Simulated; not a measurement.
# Single-point calculation of RhH

The run: single-point calculation of RhH (2 atoms in the cell). Method and program: DFT, PBE, PAW with the program's default frozen-core files, scalar-relativistic, spin-polarised.

The structure derives from a Materials Project entry. It belongs to a series of runs on one base structure; here: free moments from the typed start, PAW files. Figures and captions count atoms from 1; the log counts them from 0 in places.

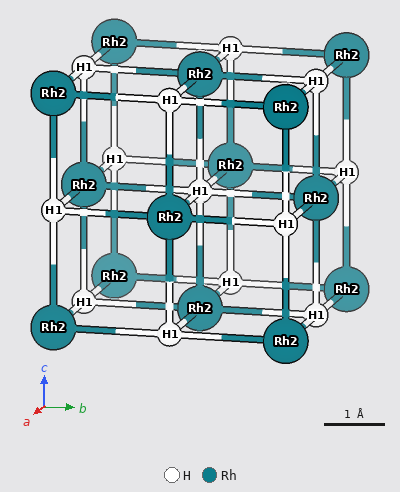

Fig. 1: The structure (ball-and-stick view of the cell 4 times as large as that of the calculation, set on its symmetry axes, seen slightly off an axis; atoms are numbered from 1 in the order of the input). An atom can appear more than once, as a periodic image. Near neighbours in the periodic cell (some may lie outside the picture): H has 6 Rh at 2.01 Å; Rh has 6 H at 2.01 Å.

### Input file
```yaml
crystal:
  lattice:
    - [0.0, 2.0124788818, 2.0124788818]
    - [2.0124788818, 0.0, 2.0124788818]
    - [2.0124788818, 2.0124788818, 0.0]
  atoms:
    - { symbol: H, position: [0.5, 0.5, 0.5] }
    - { symbol: Rh, position: [0.0, 0.0, 0.0], spin: -1.0 }
magnetization:
  spin_polarized: true
kpoints:
  mp_grid: { grid: [12, 12, 12] }
scf:
  occupations: { method: fermi_dirac, width: 0.05 }
  lower_state_search: "off"
hamiltonian:
  xc: pbe
  pseudopotentials: { kind: paw }
output:
  forces: true
  stress: true
  eigenvalues: true
```

Hardware: 2 threads of Arm Neoverse V1, 24 GiB of memory available, shared host.

Launched with:
```bash
dft run input.yaml --threads 2 --pin off --max-ram 5120MiB --backend cpu --events-out ev --progress --plain --runs-dir out
```

### What the program printed
```
Engine: dft, aarch64-unknown-linux-gnu
Pseudopotentials: kind: paw
Pseudopotential: H, paw, valence charge 1, recommended cutoff 420 eV (normal), H.paw
Pseudopotential: Rh, paw, valence charge 17, recommended cutoff 420 eV (normal), Rh.paw
Functional definition: PBE
  parameter kappa = 0.804
  parameter beta = 0.06672455060314922
  exchange = pbe_x(kappa = kappa, mu = beta*pi^2/3)
  correlation = pbe_c(beta = beta)
Crystal: 2 atoms, lattice volume = 16.301 Å³
Basis set: ecut = 420 eV, 331 PW (Γ), exchange–correlation on 40×40×40 points (8 copies of the dense FFT grid, shifted against one another)
Bands: 14, of which v1, the nominal top of the filled ones, is band 9 counted from 1 (8 counted from 0)
Symmetry: 48 space group operations
Space group: Fm-3m (ITA 225), of the structure as read, at distance tolerance 2.5e-5 Å
Magnetic group: BNS 225.116 (UNI 1618), of the structure as read, at distance tolerance 2.5e-5 Å
k-points: 72 of 1728
Non-local potential: H, projectors of the file, l = 0: 2, l = 1: 1
Non-local potential: Rh, projectors of the file, l = 0: 3, l = 1: 2, l = 2: 2, l = 3: 1
PAW form: soft (Blöchl's): semilocal exchange-correlation on the pseudo side does not see the compensation charge
PAW one-centre angular grid: H, 110 points (default); XC on 64 Gauss nodes
PAW one-centre angular grid: Rh, 590 points (default); XC on 64 Gauss nodes
Initial density: superposition of atomic densities (chi_scale 0.1, normalization cell)
Starting moments: Σ|m| = 1 μB on 1 of 2 sites
Initial wavefunctions: pseudopotential atomic-orbital guess
Functional: x = pbe(κ = 0.804, μ = 0.2195149727645171), c = pbe(β = 0.06672455060314922)
SCF iter   1: F=—  HF=-6419.110827 eV  |F-HF|=—  |Δ(HF+E_count)|=         —  Δρ=6.74e-2 (↑3.72e-2 ↓6.74e-2)  dr2=1.72e0  dr2_m=9.75e-2  M=-0.659 μB ∫|m|=0.678 μB  β_m=0.30  ethr=3.10e-3  ⟨swp⟩=4.6  Hψ=10340  notcnv=0
preconditioner: auto → none  [metal: Δε(μ)=0.010 eV  Ē_g=13.410 eV  σ=0.050 eV  W_gap=0.05  n_scr=8 (ndim 8)  ℏωp=29.1 eV  f_vac=0.000  D(μ)=1.68/eV (n_scr^D=14)  sad-step TF]
SCF iter   2: F=—  HF=-6418.803992 eV  |F-HF|=—  |Δ(HF+E_count)|=   3.07e-1  Δρ=4.21e-2 (↑2.39e-2 ↓4.21e-2)  dr2=6.22e-1  dr2_m=5.35e-2  M=-0.637 μB ∫|m|=0.659 μB  β_m=0.30  ethr=3.10e-3  ⟨swp⟩=2.0  Hψ=3779  notcnv=0  defer=44
SCF iter   3: F=—  HF=-6418.626740 eV  |F-HF|=—  |Δ(HF+E_count)|=   1.77e-1  Δρ=1.95e-2 (↑1.95e-2 ↓1.18e-2)  dr2=1.47e-2  dr2_m=3.01e-2  M=-0.614 μB ∫|m|=0.640 μB  β_m=0.30  ethr=3.10e-3  ⟨swp⟩=2.0  Hψ=3163  notcnv=0  defer=44
SCF iter   4: F=—  HF=-6418.638118 eV  |F-HF|=—  |Δ(HF+E_count)|=   1.14e-2  Δρ=1.20e-2 (↑1.16e-2 ↓1.20e-2)  dr2=8.75e-4  dr2_m=2.05e-2  M=-0.585 μB ∫|m|=0.614 μB  β_m=0.30  ethr=8.19e-5  ⟨swp⟩=2.0  Hψ=4696  notcnv=0  defer=48
SCF iter   5: F=—  HF=-6418.641539 eV  |F-HF|=—  |Δ(HF+E_count)|=   3.42e-3  Δρ=9.84e-3 (↑9.84e-3 ↓9.49e-3)  dr2=1.57e-4  dr2_m=1.39e-2  M=-0.561 μB ∫|m|=0.591 μB  β_m=0.30  ethr=4.86e-6  ⟨swp⟩=2.0  Hψ=3094  notcnv=0  defer=48
SCF iter   6: F=—  HF=-6418.643741 eV  |F-HF|=—  |Δ(HF+E_count)|=   2.20e-3  Δρ=8.08e-3 (↑8.07e-3 ↓8.08e-3)  dr2=1.71e-6  dr2_m=9.74e-3  M=-0.540 μB ∫|m|=0.571 μB  β_m=0.30  ethr=8.73e-7  ⟨swp⟩=2.0  Hψ=3058  notcnv=0  defer=48
SCF iter   7: F=—  HF=-6418.645112 eV  |F-HF|=—  |Δ(HF+E_count)|=   1.37e-3  Δρ=6.90e-3 (↑6.90e-3 ↓6.87e-3)  dr2=7.80e-7  dr2_m=7.08e-3  M=-0.520 μB ∫|m|=0.552 μB  β_m=0.30  ethr=9.48e-9  ⟨swp⟩=2.0  Hψ=3330  notcnv=0  defer=48
SCF iter   8: F=—  HF=-6418.646114 eV  |F-HF|=—  |Δ(HF+E_count)|=   1.00e-3  Δρ=5.98e-3 (↑5.97e-3 ↓5.98e-3)  dr2=9.79e-8  dr2_m=5.33e-3  M=-0.502 μB ∫|m|=0.534 μB  β_m=0.30  ethr=4.33e-9  ⟨swp⟩=2.0  Hψ=3338  notcnv=0  defer=48
SCF iter   9: F=—  HF=-6418.646883 eV  |F-HF|=—  |Δ(HF+E_count)|=   7.69e-4  Δρ=5.27e-3 (↑5.27e-3 ↓5.27e-3)  dr2=1.01e-7  dr2_m=4.16e-3  M=-0.486 μB ∫|m|=0.517 μB  β_m=0.30  ethr=5.44e-10  ⟨swp⟩=3.3  Hψ=4019  notcnv=0  defer=48
SCF iter  10: F=—  HF=-6418.647499 eV  |F-HF|=—  |Δ(HF+E_count)|=   6.15e-4  Δρ=4.72e-3 (↑4.72e-3 ↓4.72e-3)  dr2=4.10e-8  dr2_m=3.33e-3  M=-0.470 μB ∫|m|=0.501 μB  β_m=0.30  ethr=5.44e-10  ⟨swp⟩=3.2  Hψ=3848  notcnv=0  defer=48
Mixer restart at iter 10: flushing history
spin-set hold released at iteration 10 (site moments contracting): the magnetisation degrees of freedom join the quasi-Newton model from the next iteration; the mixer history was flushed
SCF iter  11: F=—  HF=-6418.648008 eV  |F-HF|=—  |Δ(HF+E_count)|=   5.09e-4  Δρ=4.28e-3 (↑4.27e-3 ↓4.28e-3)  dr2=1.01e-7  dr2_m=2.74e-3  M=-0.456 μB ∫|m|=0.487 μB  β_m=0.24  ethr=2.28e-10  ⟨swp⟩=3.0  Hψ=3979  notcnv=0  defer=48
SCF iter  12: F=—  HF=-6418.649485 eV  |F-HF|=—  |Δ(HF+E_count)|=   1.48e-3  Δρ=3.08e-3 (↑3.08e-3 ↓3.08e-3)  dr2=1.30e-7  dr2_m=1.41e-3  M=-0.405 μB ∫|m|=0.433 μB  β_m=0.42  ethr=2.28e-10  ⟨swp⟩=4.0  Hψ=5099  notcnv=0  defer=48
SCF iter  13: F=—  HF=-6418.651018 eV  |F-HF|=—  |Δ(HF+E_count)|=   1.53e-3  Δρ=1.50e-3 (↑1.45e-3 ↓1.50e-3)  dr2=2.60e-6  dr2_m=3.26e-4  M=-0.320 μB ∫|m|=0.343 μB  β_m=0.89  ethr=2.28e-10  ⟨swp⟩=4.0  Hψ=5348  notcnv=0  defer=48
SCF iter  14: F=—  HF=-6418.651647 eV  |F-HF|=—  |Δ(HF+E_count)|=   6.30e-4  Δρ=1.03e-3 (↑1.03e-3 ↓8.44e-4)  dr2=1.11e-5  dr2_m=1.29e-4  M=-0.268 μB ∫|m|=0.286 μB  β_m=0.95  ethr=2.28e-10  ⟨swp⟩=4.0  Hψ=5314  notcnv=0  defer=48
SCF iter  15: F=—  HF=-6418.652092 eV  |F-HF|=—  |Δ(HF+E_count)|=   4.45e-4  Δρ=8.88e-4 (↑2.45e-4 ↓8.88e-4)  dr2=1.48e-4  dr2_m=2.68e-5  M=-0.194 μB ∫|m|=0.206 μB  β_m=0.66  ethr=2.28e-10  ⟨swp⟩=4.1  Hψ=5443  notcnv=0  defer=48
SCF iter  16: F=—  HF=-6418.652105 eV  |F-HF|=—  |Δ(HF+E_count)|=   1.24e-5  Δρ=3.55e-4 (↑3.17e-4 ↓3.55e-4)  dr2=1.14e-6  dr2_m=1.53e-5  M=-0.173 μB ∫|m|=0.184 μB  β_m=0.83  ethr=2.28e-10  ⟨swp⟩=3.6  Hψ=4935  notcnv=0  defer=48
SCF iter  17: F=—  HF=-6418.652177 eV  |F-HF|=—  |Δ(HF+E_count)|=   7.20e-5  Δρ=1.56e-4 (↑1.45e-4 ↓1.56e-4)  dr2=1.00e-7  dr2_m=3.22e-6  M=-0.127 μB ∫|m|=0.135 μB  β_m=0.92  ethr=2.28e-10  ⟨swp⟩=4.0  Hψ=5114  notcnv=0  defer=48
SCF iter  18: F=—  HF=-6418.652198 eV  |F-HF|=—  |Δ(HF+E_count)|=   2.10e-5  Δρ=8.84e-5 (↑8.84e-5 ↓8.84e-5)  dr2=1.03e-8  dr2_m=1.16e-6  M=-0.100 μB ∫|m|=0.106 μB  β_m=0.96  ethr=2.28e-10  ⟨swp⟩=7.9  Hψ=10775  notcnv=0
SCF iter  19: F=—  HF=-6418.652205 eV  |F-HF|=—  |Δ(HF+E_count)|=   7.55e-6  Δρ=6.59e-5 (↑6.59e-5 ↓6.47e-5)  dr2=2.85e-9  dr2_m=6.34e-7  M=-0.086 μB ∫|m|=0.091 μB  β_m=0.98  ethr=5.74e-11  ⟨swp⟩=6.9  Hψ=9889  notcnv=0
SCF iter  20: F=—  HF=-6418.652211 eV  |F-HF|=—  |Δ(HF+E_count)|=   5.97e-6  Δρ=4.64e-5 (↑4.64e-5 ↓4.50e-5)  dr2=1.43e-9  dr2_m=3.11e-7  M=-0.070 μB ∫|m|=0.074 μB  β_m=0.45  ethr=1.58e-11  ⟨swp⟩=7.0  Hψ=10024  notcnv=0
SCF iter  21: F=—  HF=-6418.652215 eV  |F-HF|=—  |Δ(HF+E_count)|=   3.88e-6  Δρ=3.40e-5 (↑3.40e-5 ↓3.14e-5)  dr2=7.86e-9  dr2_m=1.51e-7  M=-0.055 μB ∫|m|=0.058 μB  β_m=0.59  ethr=7.97e-12  ⟨swp⟩=7.0  Hψ=9937  notcnv=0
iter 22 did not close the SCF: its close was put off for a magnetic moment that had not settled (scf_convergence_deferred on its scf_iter line)
SCF iter  22: F=-6418.652217 eV  HF=-6418.652217 eV  |F-HF|=2.03e-8  |Δ(HF+E_count)|=   2.04e-6  Δρ=2.97e-5 (↑2.97e-5 ↓2.49e-5)  dr2=1.88e-8  dr2_m=8.47e-8  M=-0.044 μB ∫|m|=0.047 μB  β_m=0.61  ethr=7.97e-12  ⟨swp⟩=6.1  Hψ=9330  notcnv=0
iter 23 did not close the SCF: its close was put off for a magnetic moment that had not settled (scf_convergence_deferred on its scf_iter line)
SCF iter  23: F=-6418.652218 eV  HF=-6418.652218 eV  |F-HF|=1.16e-8  |Δ(HF+E_count)|=   8.88e-7  Δρ=2.65e-5 (↑2.65e-5 ↓2.16e-5)  dr2=2.14e-8  dr2_m=5.58e-8  M=-0.038 μB ∫|m|=0.040 μB  β_m=0.12  ethr=7.97e-12  ⟨swp⟩=1.3  Hψ=7903  notcnv=0
iter 24 did not close the SCF: its close was put off for a magnetic moment that had not settled (scf_convergence_deferred on its scf_iter line)
SCF iter  24: F=-6418.652219 eV  HF=-6418.652219 eV  |F-HF|=2.21e-8  |Δ(HF+E_count)|=   6.35e-7  Δρ=2.36e-5 (↑2.36e-5 ↓1.47e-5)  dr2=1.43e-8  dr2_m=3.70e-8  M=-0.032 μB ∫|m|=0.034 μB  β_m=0.81  ethr=7.97e-12  ⟨swp⟩=1.3  Hψ=7752  notcnv=0
iter 25 did not close the SCF: its close was put off for a magnetic moment that had not settled (scf_convergence_deferred on its scf_iter line)
SCF iter  25: F=-6418.652220 eV  HF=-6418.652220 eV  |F-HF|=2.55e-9  |Δ(HF+E_count)|=   1.11e-6  Δρ=1.31e-5 (↑1.31e-5 ↓1.19e-5)  dr2=8.82e-9  dr2_m=1.08e-8  M=-0.019 μB ∫|m|=0.020 μB  β_m=0.91  ethr=7.97e-12  ⟨swp⟩=2.3  Hψ=10099  notcnv=0
iter 26 did not close the SCF: its close was put off for a magnetic moment that had not settled (scf_convergence_deferred on its scf_iter line)
SCF iter  26: F=-6418.652220 eV  HF=-6418.652220 eV  |F-HF|=3.09e-8  |Δ(HF+E_count)|=   5.18e-7  Δρ=1.05e-5 (↑1.05e-5 ↓7.15e-6)  dr2=3.79e-8  dr2_m=5.58e-10  M=-0.004 μB ∫|m|=0.005 μB  β_m=0.66  ethr=7.97e-12  ⟨swp⟩=2.3  Hψ=10115  notcnv=0
iter 27 did not close the SCF: its close was put off for a magnetic moment that had not settled (scf_convergence_deferred on its scf_iter line)
SCF iter  27: F=-6418.652220 eV  HF=-6418.652220 eV  |F-HF|=3.46e-11  |Δ(HF+E_count)|=   1.71e-8  Δρ=2.74e-6 (↑2.74e-6 ↓2.12e-6)  dr2=4.94e-10  dr2_m=6.96e-11  M=0.001 μB ∫|m|=0.001 μB  β_m=0.83  ethr=7.97e-12  ⟨swp⟩=1.3  Hψ=7792  notcnv=0
iter 28 did not close the SCF: its close was put off for a magnetic moment that had not settled (scf_convergence_deferred on its scf_iter line)
SCF iter  28: F=-6418.652220 eV  HF=-6418.652220 eV  |F-HF|=0.00e0  |Δ(HF+E_count)|=   2.64e-9  Δρ=1.34e-6 (↑1.34e-6 ↓1.24e-6)  dr2=1.15e-10  dr2_m=8.12e-11  M=0.002 μB ∫|m|=0.002 μB  β_m=0.78  ethr=2.75e-12  ⟨swp⟩=1.0  Hψ=7045  notcnv=0
SCF iter  29: F=-6418.652220 eV  HF=-6418.652220 eV  |F-HF|=3.64e-12  |Δ(HF+E_count)|=   3.29e-9  Δρ=5.38e-7 (↑5.18e-7 ↓5.38e-7)  dr2=2.43e-11  dr2_m=6.74e-12  M=0.000 μB ∫|m|=0.000 μB  ethr=1.00e-12  ⟨swp⟩=1.0  Hψ=7243  notcnv=0
SCF 1 converged in 29 iterations: F = -6418.652220 eV  dr2 = 2.43e-11
  greatest PAW one-centre occupation: 1.000 electrons in one spin orbital (limit 2), on the Rh atom at site 1 (counted from 0), in its partial waves of l = 0
```

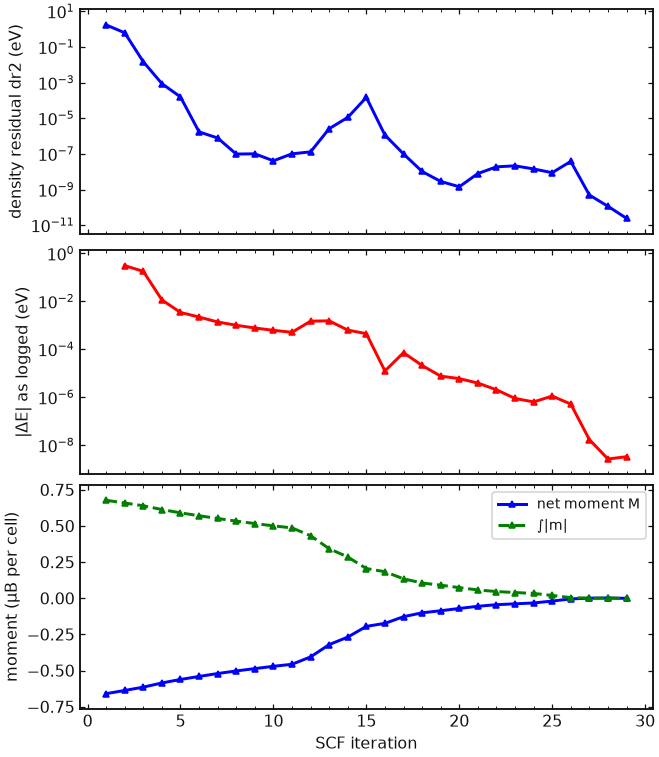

Fig. 2: Convergence of the self-consistent field: density residual dr2, size of the energy change and magnetic moment against the SCF iteration. The residual falls unevenly and jumps up by a factor of two or more 7 times on the way down. The net moment goes from −0.7 to 0.0 μB per cell, and ∫|m| falls to zero.

```
SCF converged after 29 iterations
Magnetization: 0.0004 μB (9.0002 up, 8.9998 down)
Absolute magnetization: 0.0004 μB (∫|ρ↑−ρ↓|, with the PAW one-centre terms)
Spin contamination: 0.0000 ħ² per cell (⟨S²⟩ above its minimum at these occupations)
Per-site moments (μB) at R_I (Å): [(-6.1170728774017715e-6, 0.8301475387424999), (0.0003462804310342362, 0.8301475387424999)]
Free energy (F): -6418.652220 eV
Harris-Foulkes:  -6418.652220 eV  (|F-HF|=3.64e-12)
Internal energy: -6418.633222 eV  (E = F + TS)
E sigma→0 (E₀):  -6418.642721 eV
Entropy (-TS):   -0.018998 eV (-9.499 meV/atom)
Fermi energy:    19.737326 eV
--- Per-component energies (eV) ---
  E_band       = -115.734069
  E_kinetic    = 588.625475
  E_local      = -1703.264288  (includes V_loc(G=0)·N_el)
  E_nonlocal   = 357.766317
  E_hartree    = 602.539165
  E_xc         = -231.174243
  E_vxc        = -290.640915  (∫ρ·V_xc dr)
  E_paw        = -3588.450099  (= ΣΔE_a)
  E_vpaw       = -273.299214  (= ΣTr[D̂ρ^β])
  E_aug_tail   = 0.000132  (compensation charges beyond the density's cutoff)
  E_ewald      = -2444.675682
  E_smearing   = -0.018998  (= −TS)
  E_closure    = -0.000000  (closes the sum)
  Σ components = -6418.652220   (vs F -6418.652220, Δ=0.00e0)
--- Forces (eV/Å), atoms counted from 1 ---
  atom   1  H      0.00000000     0.00000000     0.00000000
  atom   2  Rh    -0.00000000     0.00000000    -0.00000000
  max |Σ_I F_I| component: 3.37e-31 eV/Å
--- Stress (GPa, compression-positive) ---
        2.657649      -0.000000      -0.000000
        0.000000       2.657649       0.000000
        0.000000      -0.000000       2.657649
  P = ⅓ Tr σ = 2.6576 GPa (26.576 kbar)
--- Band table (eV; the first three rows and the last of 144) ---
  k-point 0 ↑: bands = ["-58.8006", "-26.4935", "-26.4935", "-26.4935", "8.9092", "16.8819", "16.8819", "16.8819", "18.4060", "18.4060", "31.1032", "34.6321", "36.4465", "36.4465"]
  k-point 1 ↑: bands = ["-58.7969", "-26.5233", "-26.4975", "-26.4975", "9.1281", "16.7732", "16.9659", "16.9659", "18.3469", "18.3469", "30.1434", "34.9047", "36.7764", "36.7764"]
  k-point 2 ↑: bands = ["-58.7867", "-26.6044", "-26.5083", "-26.5083", "9.7585", "16.4794", "17.1109", "17.1109", "18.2981", "18.2981", "28.4666", "35.2662", "37.6803", "37.6803"]
  k-point 71 ↓: bands = ["-58.7259", "-26.7745", "-26.7745", "-26.6580", "11.8933", "16.1405", "16.1405", "18.0143", "20.1691", "24.5402", "26.7253", "26.7253", "27.9941", "40.8248"]
```

### Results in brief

```json
{"quantity": "outcome", "value": "converged"}
{"quantity": "space group (tolerance 0.01 Å)", "value": "Fm-3m (225)"}
{"quantity": "electrons treated", "value": "18"}
{"quantity": "free energy", "value": "−6418.6522 eV"}
{"quantity": "Fermi energy", "value": "19.737 eV"}
{"quantity": "net moment of the cell", "value": "0.00 μB"}
{"quantity": "integrated absolute moment", "value": "0.00 μB"}
{"quantity": "pressure", "value": "2.66 GPa"}
{"quantity": "largest force (length of the vector)", "value": "under 0.001 eV/Å"}
{"quantity": "wall time", "value": "4.2 s (CPU time 8.2 s)"}
{"quantity": "peak memory", "value": "0.27 GiB"}
```
